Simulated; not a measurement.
Al₃GaN₄: geometry relaxation (part 1 of 2)

The run: geometry relaxation of Al₃GaN₄ (P3m1, 8 atoms in the cell). Method and program: DFT PBE, scalar-relativistic, plane waves, PAW, no spin polarisation.

The structure derives from an entry of the Crystallography Open Database. It belongs to a series of runs on one base structure; here: superlattice of 3 and 1 planes along [0 0 1]. Figures and captions count atoms from 1; the log counts them from 0 in places.

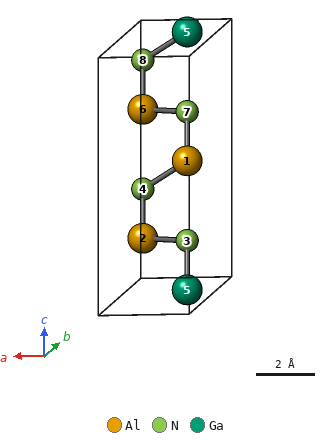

Figure 1. The input geometry (ball-and-stick view of the cell of the calculation, seen at an oblique angle; atoms are numbered from 1 in the order of the input). Near neighbours in the crystal (not all of them lie inside the picture): Al has 4 N at 1.92 to 1.93 Å; N has 3 Al at 1.92 Å and 1 Ga at 1.93 Å; N has 4 Al at 1.92 to 1.93 Å; Ga has 4 N at 1.92 to 1.93 Å; N has 1 Al at 1.93 Å and 3 Ga at 1.92 Å.

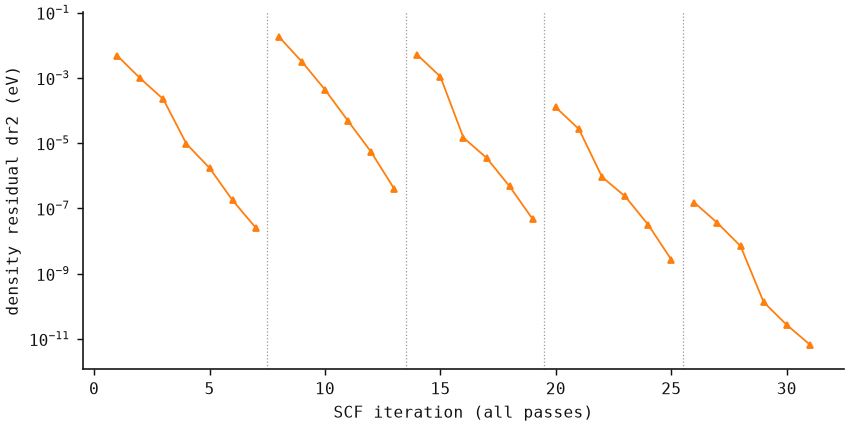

Figure 2. Convergence of the self-consistent field: density residual dr2 against the SCF iteration. The dotted lines part the SCF passes of the relaxation: geometry steps, rejected trials and re-solves on a re-selected basis. The 5 passes take 6 to 7 iterations each, 31 in all.

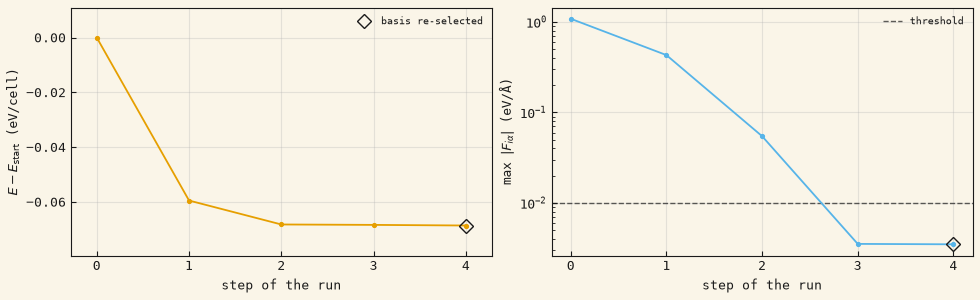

Figure 3. Progress of the relaxation, step by step (the first geometry is step 0 here and step 1 in the log).

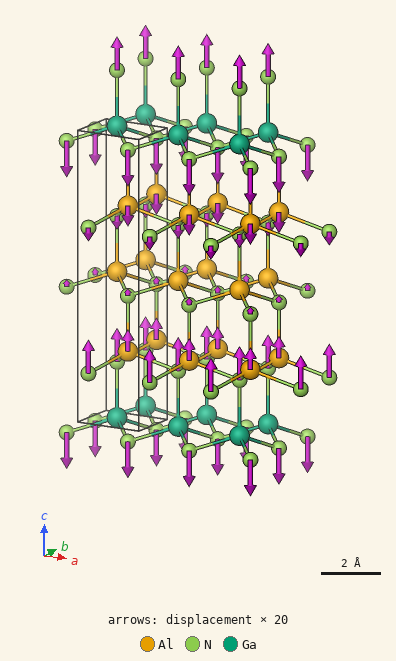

Figure 4. The starting structure with the displacements (without the part carried along by the change of the cell) as pink arrows, magnified 20 times (ball-and-stick view of the cell of the calculation, repeated 3 × 2 × 1, with bonded neighbours outside it, seen slightly off an axis). The largest move relative to the cell is that of N8, 0.064 Å. Largest moves by element: N 0.064 Å, Al 0.039 Å, Ga 0.011 Å. Cell: a = b 3.157 → 3.151 Å (−0.2 %), c 10.121 → 10.161 Å (+0.4 %). Volume +0.1 %. Among the contacts that change: N3–Ga5 1.931 → 1.987 Å, Ga5–N8 1.919 → 1.941 Å, Al1–N7 1.931 → 1.911 Å, Al1–N4 1.919 → 1.913 Å. Among the angles that change: N3–Ga5–N8 108.2° → 110.4°, Ga5–N8–Al6 108.2° → 110.4°, Ga5–N8–Ga5 110.7° → 108.5°. The space group stays P3m1 (No. 156). The energy falls by 68.4 meV per cell of the calculation in 3 geometry steps. Largest force component: 1.1 eV/Å at the start, 0.0035 eV/Å at the end. Pressure: 0.34 GPa at the start and 0.00 GPa at the end. A last SCF at the same geometry on a re-selected plane-wave basis shifts the energy by −0.2 meV per cell of the calculation. (Atoms are counted from 1 in the order of the input.)

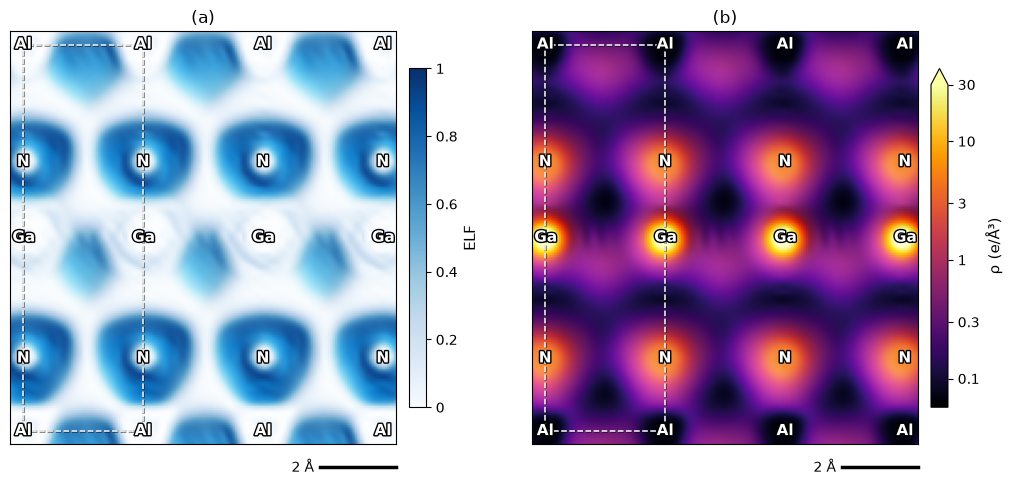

Figure 5. (a) ELF; (b) valence pseudo-density on the (010) plane of the conventional cell. The section cuts through Al, N and Ga sites. Al–N (1.91 Å): ρ at the midpoint is about 0.66 e/Å³; the ELF peaks at about 0.90 between the atoms (a shared but strongly polarised pair). Ga–N (1.99 Å): the density is about 0.71 e/Å³ at the midpoint; the ELF is about 0.45 at the midpoint. Away from the nuclei the density in this plane falls to 0.07 e/Å³ at its lowest. The fields are those of the smooth PAW valence density.

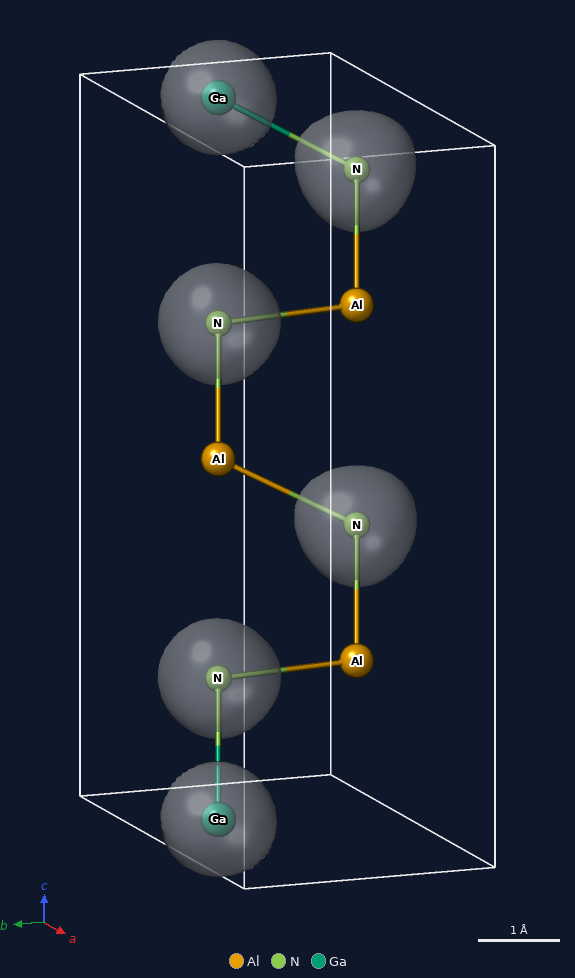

Figure 6. Isosurface of the valence pseudo-density at 1 e/Å³ (grey), seen at an oblique angle. Sticks mark near contacts. The outline is the cell set on symmetry axes. At this value the density breaks into separate islands; it holds about 55 % of the electrons treated as valence (semicore included). It is pinched off along the Al–N (1.91 Å), Ga–N (1.94 Å) and Ga–N (1.99 Å) contacts. On the grid the lowest density along these lines, outside the cores, is 0.55 e/Å³ (Al–N, 1.91 Å), 0.73 e/Å³ (Ga–N, 1.94 Å) and 0.67 e/Å³ (Ga–N, 1.99 Å).

The input and output of the run follow.

### Input
```yaml
crystal:
  lattice:
    - [3.1566182289, 0.0, 0.0]
    - [-1.5783091145, 2.7337115763, 0.0]
    - [0.0, 0.0, 10.120535218]
  atoms:
    - { symbol: Al, position: [0.3333333333, 0.6666666667, 0.4996146025] }
    - { symbol: Al, position: [0.6666666667, 0.3333333333, 0.2496146025] }
    - { symbol: "N", position: [0.3333333333, 0.6666666667, 0.1903853975] }
    - { symbol: "N", position: [0.6666666667, 0.3333333333, 0.4403853975] }
    - { symbol: Ga, position: [0.3333333333, 0.6666666667, 0.9996146025] }
    - { symbol: Al, position: [0.6666666667, 0.3333333333, 0.7496146025] }
    - { symbol: "N", position: [0.3333333333, 0.6666666667, 0.6903853975] }
    - { symbol: "N", position: [0.6666666667, 0.3333333333, 0.9403853975] }
basis:
  ecutwfc: 420
kpoints:
  mp_grid: { grid: [12, 12, 4] }
hamiltonian:
  xc: pbe
scf:
  occupations: { method: gaussian, width: 0.02 }
output:
  forces: true
  stress: true
  eigenvalues: true
  populations: true
  write_density: true
  write_potential: true
  elf: true
  volumetric_format: npy
relax:
  adjacent_minimum: "off"
  f_tol: 0.01
  max_steps: 45
  cell: { stress_tol: 0.05 }
```

Run as:
```bash
dft run input.yaml --threads 2 --pin off --max-ram 5120MiB --backend cpu --events-out ev --progress --plain --runs-dir out
```

### Log
```
Engine: dft, x86_64-unknown-linux-gnu
Pseudopotentials: kind: paw
Pseudopotential: Al, paw, valence charge 3, recommended cutoff 420 eV (normal), Al.paw
Pseudopotential: N, paw, valence charge 5, recommended cutoff 420 eV (normal), N.paw
Pseudopotential: Ga, paw, valence charge 13, recommended cutoff 420 eV (normal), Ga.paw
Functional definition: PBE
  parameter kappa = 0.804
  parameter beta = 0.06672455060314922
  exchange = pbe_x(kappa = kappa, mu = beta*pi^2/3)
  correlation = pbe_c(beta = beta)
Crystal: 8 atoms, lattice volume = 87.333 Å³
Basis set: ecut = 420 eV, 1701 PW (Γ), exchange–correlation on 48×48×144 points (8 copies of the dense FFT grid, shifted against one another)
Bands: 29, of which v1, the nominal top of the filled ones, is band 21 counted from 1 (20 counted from 0)
Symmetry: 6 space group operations
Space group: P3m1 (ITA 156), of the structure as read, at distance tolerance 4.4e-5 Å
k-points: 69 of 576 (time reversal used)
Non-local potential: Al, projectors of the file, l = 0: 2, l = 1: 2, l = 2: 1
Non-local potential: N, projectors of the file, l = 0: 2, l = 1: 2, l = 2: 1
Non-local potential: Ga, projectors of the file, l = 0: 2, l = 1: 2, l = 2: 3, l = 3: 1
PAW form: soft (Blöchl's): semilocal exchange-correlation on the pseudo side does not see the compensation charge
PAW one-centre angular grid: Al, 110 points (default); XC on 64 Gauss nodes
PAW one-centre angular grid: N, 110 points (default); XC on 64 Gauss nodes
PAW one-centre angular grid: Ga, 590 points (default); XC on 64 Gauss nodes
Initial density: superposition of atomic densities (neutral atoms: chi_scale 0, normalization atom), corrected by the library's trained network
Initial wavefunctions: pseudopotential atomic-orbital guess
Functional: x = pbe(κ = 0.804, μ = 0.2195149727645171), c = pbe(β = 0.06672455060314922)
SCF iter   1: F=—  HF=-6940.562288 eV  |F-HF|=—  |Δ(HF+E_count)|=         —  Δρ=1.38e-3  dr2=4.82e-3  ethr=1.77e-3  ⟨swp⟩=6.7  Hψ=9778  notcnv=0  defer=2
preconditioner: auto → Resta (q_TF=auto, 2.415 Å⁻¹)  ε∞=4.1  [insulator: Δε(μ)=3.299 eV  Ē_g=14.601 eV  σ=0.020 eV  W_gap=1.00  n_scr=24 (ndim 8)  ℏωp=25.8 eV  f_vac=0.000  D(μ)=0.00/eV (n_scr^D=0)  ε∞_Penn≈4.1]
SCF iter   2: F=—  HF=-6940.561869 eV  |F-HF|=—  |Δ(HF+E_count)|=   4.20e-4  Δρ=8.10e-4  dr2=9.62e-4  ethr=1.15e-5  ⟨swp⟩=2.1  Hψ=4190  notcnv=0  defer=227
SCF iter   3: F=—  HF=-6940.561791 eV  |F-HF|=—  |Δ(HF+E_count)|=   7.74e-5  Δρ=3.29e-4  dr2=2.21e-4  ethr=2.29e-6  ⟨swp⟩=2.5  Hψ=3211  notcnv=0  defer=227
SCF iter   4: F=—  HF=-6940.561753 eV  |F-HF|=—  |Δ(HF+E_count)|=   3.86e-5  Δρ=1.06e-4  dr2=9.47e-6  ethr=5.26e-7  ⟨swp⟩=2.6  Hψ=2956  notcnv=0  defer=227
SCF iter   5: F=—  HF=-6940.561365 eV  |F-HF|=—  |Δ(HF+E_count)|=   3.88e-4  Δρ=4.72e-5  dr2=1.73e-6  ethr=2.25e-8  ⟨swp⟩=2.0  Hψ=3186  notcnv=0  defer=227
SCF iter   6: F=—  HF=-6940.561364 eV  |F-HF|=—  |Δ(HF+E_count)|=   3.72e-7  Δρ=1.60e-5  dr2=1.76e-7  ethr=4.13e-9  ⟨swp⟩=2.0  Hψ=3185  notcnv=0  defer=227
SCF iter   7: F=-6940.561364 eV  HF=-6940.561364 eV  |F-HF|=4.05e-9  |Δ(HF+E_count)|=   4.63e-8  Δρ=6.05e-6  dr2=2.56e-8  ethr=2.38e-10  ⟨swp⟩=12.7  Hψ=13134  notcnv=0
SCF 1 converged in 7 iterations: F = -6940.561364 eV  dr2 = 2.56e-8
  greatest PAW one-centre occupation: 0.995 electrons in one spin orbital (limit 2), on the Ga atom at site 4 (counted from 0), in its partial waves of l = 2
relax step   1: F+E_penalty+E_count = -6940.56136435 eV  Δ(F+E_penalty+E_count) = +0.000e0 eV  max|allowed force component| = 1.084e0 eV/Å  Δτ_max = 0.0000 Å  P = +0.340 GPa  Ω = 87.333 Å³  (7 SCF iters, dr2 threshold 1.00e-7 eV, accepted)
Crystal: 8 atoms, lattice volume = 87.437 Å³
Initial density: handed on by an earlier stage of this run
Initial wavefunctions: those handed on with the density
iter 1 solved again at ethr=4.30e-5 eV; its pass at ethr=3.10e-3 eV (dr2=1.81e-2 eV) is discarded
SCF iter   1: F=—  HF=-6940.625844 eV  |F-HF|=—  |Δ(HF+E_count)|=         —  Δρ=4.96e-3  dr2=1.83e-2  ethr=4.30e-5  ⟨swp⟩=2.4  Hψ=9890  notcnv=0
preconditioner: auto → Resta (q_TF=auto, 2.414 Å⁻¹)  ε∞=4.1  [insulator: Δε(μ)=3.149 eV  Ē_g=14.558 eV  σ=0.020 eV  W_gap=1.00  n_scr=24 (ndim 8)  ℏωp=25.7 eV  f_vac=0.000  D(μ)=0.00/eV (n_scr^D=0)  ε∞_Penn≈4.1]
SCF iter   2: F=—  HF=-6940.621788 eV  |F-HF|=—  |Δ(HF+E_count)|=   4.06e-3  Δρ=2.19e-3  dr2=3.13e-3  ethr=4.30e-5  ⟨swp⟩=2.7  Hψ=3495  notcnv=0
SCF iter   3: F=—  HF=-6940.621130 eV  |F-HF|=—  |Δ(HF+E_count)|=   6.57e-4  Δρ=7.82e-4  dr2=4.35e-4  ethr=7.46e-6  ⟨swp⟩=2.3  Hψ=3344  notcnv=0
SCF iter   4: F=—  HF=-6940.620863 eV  |F-HF|=—  |Δ(HF+E_count)|=   2.68e-4  Δρ=1.96e-4  dr2=4.76e-5  ethr=1.04e-6  ⟨swp⟩=2.4  Hψ=3051  notcnv=0
SCF iter   5: F=—  HF=-6940.620863 eV  |F-HF|=—  |Δ(HF+E_count)|=   6.99e-7  Δρ=8.72e-5  dr2=5.34e-6  ethr=1.13e-7  ⟨swp⟩=2.0  Hψ=3342  notcnv=0
SCF iter   6: F=-6940.620860 eV  HF=-6940.620860 eV  |F-HF|=1.31e-7  |Δ(HF+E_count)|=   3.17e-6  Δρ=2.39e-5  dr2=3.96e-7  ethr=1.90e-9  ⟨swp⟩=10.1  Hψ=16869  notcnv=0
SCF 2 converged in 6 iterations: F = -6940.620860 eV  dr2 = 3.96e-7
relax step   2: F+E_penalty+E_count = -6940.62086024 eV  Δ(F+E_penalty+E_count) = -5.950e-2 eV  max|allowed force component| = 4.301e-1 eV/Å  Δτ_max = 0.0425 Å  P = -0.080 GPa  Ω = 87.437 Å³  energy of the carried Pulay correction = -3.195e-4 eV  (6 SCF iters, dr2 threshold 8.00e-7 eV, accepted)
Crystal: 8 atoms, lattice volume = 87.390 Å³
Basis set: ecut = 420 eV, 1677 PW (Γ), exchange–correlation on 48×48×144 points (8 copies of the dense FFT grid, shifted against one another)
iter 1 solved again at ethr=1.14e-5 eV; its pass at ethr=3.10e-3 eV (dr2=4.79e-3 eV) is discarded
SCF iter   1: F=—  HF=-6940.631021 eV  |F-HF|=—  |Δ(HF+E_count)|=         —  Δρ=2.03e-3  dr2=5.08e-3  ethr=1.14e-5  ⟨swp⟩=2.1  Hψ=8912  notcnv=0
preconditioner: auto → Resta (q_TF=auto, 2.415 Å⁻¹)  ε∞=4.1  [insulator: Δε(μ)=3.145 eV  Ē_g=14.555 eV  σ=0.020 eV  W_gap=1.00  n_scr=24 (ndim 8)  ℏωp=25.7 eV  f_vac=0.000  D(μ)=0.00/eV (n_scr^D=0)  ε∞_Penn≈4.1]
SCF iter   2: F=—  HF=-6940.629913 eV  |F-HF|=—  |Δ(HF+E_count)|=   1.11e-3  Δρ=9.45e-4  dr2=1.08e-3  ethr=1.14e-5  ⟨swp⟩=2.9  Hψ=2940  notcnv=0
SCF iter   3: F=—  HF=-6940.629684 eV  |F-HF|=—  |Δ(HF+E_count)|=   2.30e-4  Δρ=1.49e-4  dr2=1.46e-5  ethr=2.56e-6  ⟨swp⟩=2.2  Hψ=2956  notcnv=0
SCF iter   4: F=—  HF=-6940.629600 eV  |F-HF|=—  |Δ(HF+E_count)|=   8.41e-5  Δρ=7.47e-5  dr2=3.53e-6  ethr=3.47e-8  ⟨swp⟩=2.0  Hψ=3448  notcnv=0
iter 5 did not close the SCF: its close was put off for the readings that it lacked (scf_convergence_deferred on its scf_iter line)
SCF iter   5: F=-6940.629598 eV  HF=-6940.629598 eV  |F-HF|=2.85e-8  |Δ(HF+E_count)|=   1.39e-6  Δρ=2.01e-5  dr2=4.69e-7  ethr=8.41e-9  ⟨swp⟩=2.7  Hψ=3341  notcnv=0
SCF iter   6: F=-6940.629598 eV  HF=-6940.629598 eV  |F-HF|=8.57e-10  |Δ(HF+E_count)|=   1.51e-7  Δρ=5.59e-6  dr2=4.64e-8  ethr=1.12e-9  ⟨swp⟩=5.7  Hψ=12229  notcnv=0
SCF 3 converged in 6 iterations: F = -6940.629598 eV  dr2 = 4.64e-8
relax step   3: F+E_penalty+E_count = -6940.62959834 eV  Δ(F+E_penalty+E_count) = -8.738e-3 eV  max|allowed force component| = 5.468e-2 eV/Å  Δτ_max = 0.0201 Å  P = +0.000 GPa  Ω = 87.390 Å³  energy of the carried Pulay correction = -1.768e-4 eV  (6 SCF iters, dr2 threshold 8.00e-7 eV, accepted)
```

The PBE cell relaxation behind this (8 atoms in its input) took 37 s on 2 threads of Intel Xeon Platinum 8175M (Skylake/Cascade Lake), with a peak memory of 0.52 GiB. The host was shared, and the program was a development build.
